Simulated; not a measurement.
CsI

```cif
data_structure
_symmetry_space_group_name_H-M 'P 1'
_symmetry_Int_Tables_number 1
_cell_length_a 4.6554
_cell_length_b 4.6554
_cell_length_c 4.6554
_cell_angle_alpha 90.000
_cell_angle_beta 90.000
_cell_angle_gamma 90.000
_cell_volume 100.90
loop_
_atom_site_label
_atom_site_type_symbol
_atom_site_fract_x
_atom_site_fract_y
_atom_site_fract_z
_atom_site_occupancy
Cs1 Cs 0.00000 0.00000 0.00000 1
I1 I 0.50000 0.50000 0.50000 1
```

Space group Pm-3m; a cell that goes back to a database of computed crystals (as listed there, or changed since), not necessarily the ambient phase.

All numbers below come from an electronic-structure code, DFT PBE, scalar-relativistic, plane waves, PAW.

**What will maps of the valence pseudo-density and electron localisation function show?**

Cs–I (4.03 Å): the density is about 0.05 e/Å³ at the midpoint; the ELF peaks at about 0.80 in the valence shell of I, 1.4 Å from its nucleus, and drops to about 0.05 between the two atoms; a largely ionic contact.

**Does the calculation give a band gap?**

It is gapped, with a Kohn–Sham gap of 3.7 eV on the k-point mesh, an upper bound to the gap of this method.

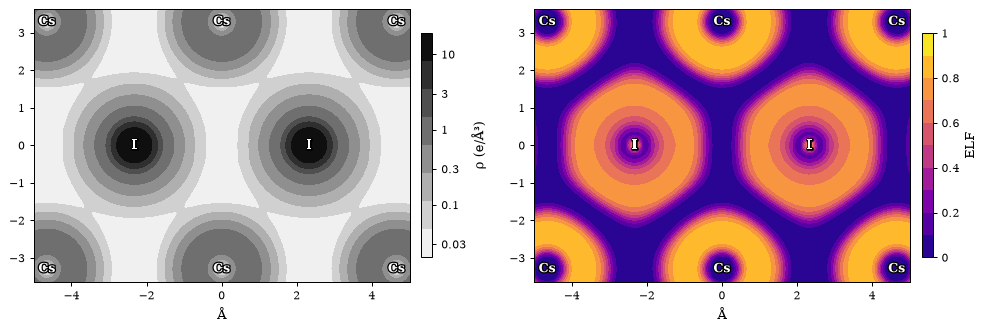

Computed valence pseudo-density and electron localisation function on the (101̄) plane of the conventional cell, in this order. 

The density is the valence pseudo-density of a PAW calculation; it isn't the true density close to the nuclei.

Time and hardware: the PBE cell relaxation behind this (2 atoms in its input) needed 5 s on one thread of Intel Xeon 6975P-C (Granite Rapids), with a peak memory of 0.41 GiB. Launch command: `dft run input.yaml --threads 1 --pin off --max-ram 2560MiB --backend cpu --events-out ev --progress --plain --runs-dir out`. The host was shared, and the program was a development build.
